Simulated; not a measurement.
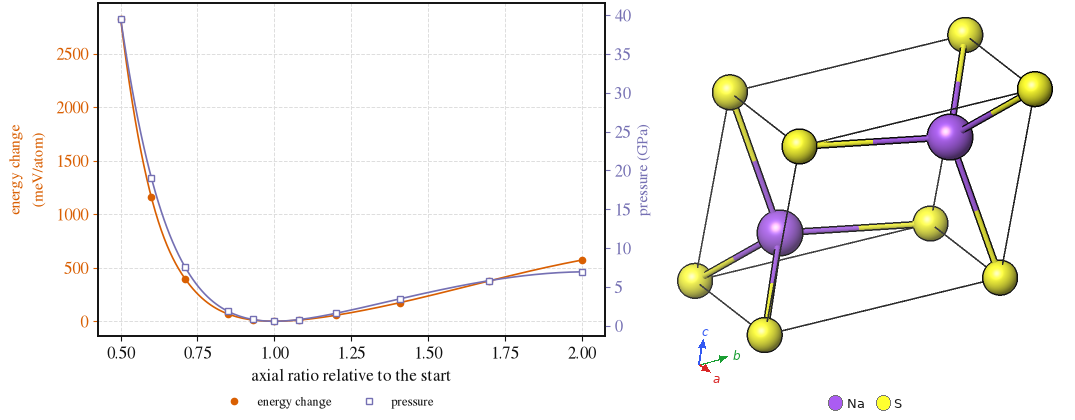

Plotted: energy change and pressure against relative axial ratio for Na₂S, space group Fm-3m (No. 225). The cell is drawn beside the plot.

The given structure:
```yaml
crystal:
  lattice:
    - [0.00000, 3.26300, 3.26300]
    - [3.26300, 0.00000, 3.26300]
    - [3.26300, 3.26300, 0.00000]
  atoms:
    - { symbol: Na, position: [0.25000, 0.25000, 0.25000] }
    - { symbol: Na, position: [0.75000, 0.75000, 0.75000] }
    - { symbol: S, position: [0.00000, 0.00000, 0.00000] }
```

Calculation: deformation of a crystal at fixed volume, lengths along the axis scaled against those across it, fractional coordinates fixed, by plane-wave density functional theory with PAW datasets, free energies less that of the undisturbed cell, pressure positive in compression; scalar-relativistic. Level: PBE, no spin polarisation.

wave cutoff 420 eV; k mesh 8×8×8; occupations Gaussian; smearing width 0.05 eV; k shift (0, 0, 0) (mesh steps); start as given; path trigonal; axis direction (0.5774, 0.5774, 0.5774) (Cartesian unit vector).

Q: At which relative axial ratio is the energy change least?

A: The lowest computed point is at relative axial ratio 1.00 (0 meV/atom), and no other minimum shows.

Q: What does the pressure do across the range?

A: It goes from 39.6 GPa at relative axial ratio 0.50 to 6.9 GPa at 2.00, not monotonically, with a low of 0.6 GPa at 1.00.

Caveats: gap closes along the scan on a mesh chosen for the insulator; reference crystal is not relaxed.

Timing: 11 of the runs behind this (PBE single point; inputs of 3 atoms) took 1.3 to 2.6 s of wall time each (median 2 s), on one thread of virtual AMD Turin (Zen 5). Launch command: `dft run input.yaml --threads 1 --pin off --max-ram 2560MiB --backend cpu --events-out ev --progress --plain --runs-dir out`. The hosts were shared with other jobs. The program was a development build.
